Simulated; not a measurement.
System: cubic perovskite-type CsYbCl₃, space group Pm-3m, 5 atoms in the cell. The cell is scaled uniformly. Method: PBE, built-in PAW, collinear spin, ferromagnetic start that ends with little or no moment, no spin-orbit coupling, 5×5×5 k mesh, 420 eV cutoff, Fermi-Dirac smearing of 0.05 eV.

At 31.95 Å³/atom the lowest conduction level lies 0.71 eV (Γ) above the valence top at Γ.

How does this level move from 30.03 Å³/atom to 33.86 Å³/atom?

Answer. Γ falls by 0.31 eV. A straight line against ln V has a slope of −2.6 eV at Γ.

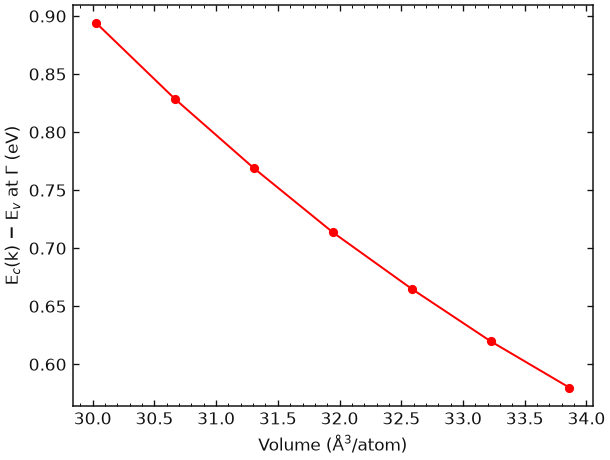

Lowest conduction level at Γ, counted from the valence-band top at Γ.

```
       volume  Γ (eV)  pressure (GPa)
30.03 Å³/atom    0.89             2.7
30.67 Å³/atom    0.83             2.0
31.31 Å³/atom    0.77             1.3
31.95 Å³/atom    0.71             0.7
32.58 Å³/atom    0.67             0.2
33.22 Å³/atom    0.62            −0.2
33.86 Å³/atom    0.58            −0.6
```

Spin-orbit coupling is left out, which matters for Yb. LDA, GGA and most meta-GGA functionals understate gaps. Semilocal functionals put the filled 4f levels of Yb too high. The cell comes from a database of computed structures, and whether it is the stable form of this composition wasn't checked. A mesh with an odd division misses points of the zone boundary, where a smaller gap can lie.

Time and hardware: 7 timed runs behind this (PBE single point; inputs of 5 atoms) needed 5.3 to 7.3 s of wall time each (median 5.9 s), on 2 threads of Arm Neoverse V2. Launch command: `dft run input.yaml --threads 2 --pin off --max-ram 5120MiB --backend cpu --events-out ev --progress --plain --runs-dir out`. The hosts were shared with other jobs. The program was a development build.
